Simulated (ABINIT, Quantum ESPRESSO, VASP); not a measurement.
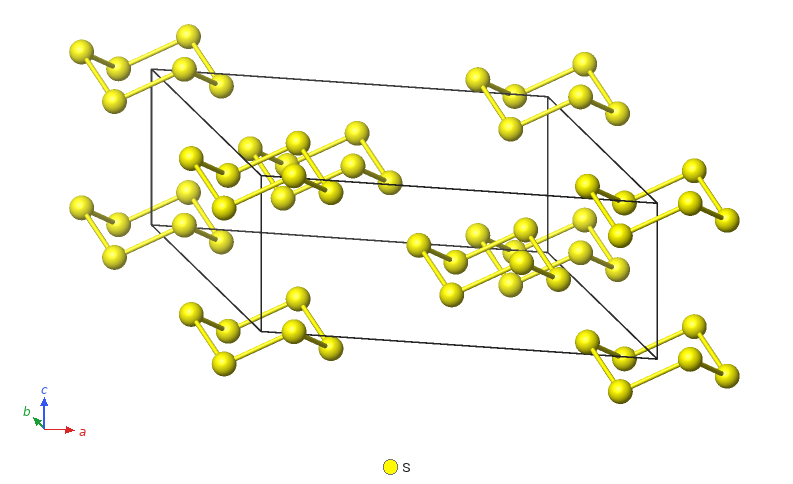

S, space group R-3 (No. 148), a = 10.818 Å, b = 10.818 Å, c = 4.280 Å, α = 90.00°, β = 90.00°, γ = 120.00°. An orthographic ball-and-stick view of the structure, slightly off an axis. The edges of the conventional unit cell are marked. Finite groups of bonded atoms are drawn whole. The cell is a structure as deposited in the Crystallography Open Database. This isn't the form of S at room conditions, which is orthorhombic, of S8 rings.

One fixed geometry in three programs or potential sets. Alike in all runs: functional PBE; k mesh 7 × 7 × 7 on the run's cell of 6 atoms; occupations fermi-dirac, width 0.05 eV; no spin polarisation; no spin-orbit coupling.

```tsv
program	gap (eV)	pressure (GPa)
VASP (PBE potentials, release 64 S)	2.18	2.4
Quantum ESPRESSO (SSSP 1.3 efficiency)	2.14	2.9
ABINIT (JTH PAW PBE v2.0)	?	?
```

> What does ABINIT (JTH PAW PBE v2.0) give?

A gap of 2.13 eV and a pressure of 2.6 GPa. The other rows span 2.14 to 2.18 eV and 2.4 to 2.9 GPa.

Gaps are the least found on the k-mesh; a mesh with odd divisions misses some points on the zone boundary, so where the band edges lie there the true gap is smaller. Plane-wave pressures hold the error of each finite cutoff.

Wall times with 6 atoms in the input: PBE single point in Quantum ESPRESSO, 4.7 min on one thread of Arm Neoverse V2. Each time covers all that its run computed. The hosts were shared with other jobs. Quantum ESPRESSO was version 7.5.
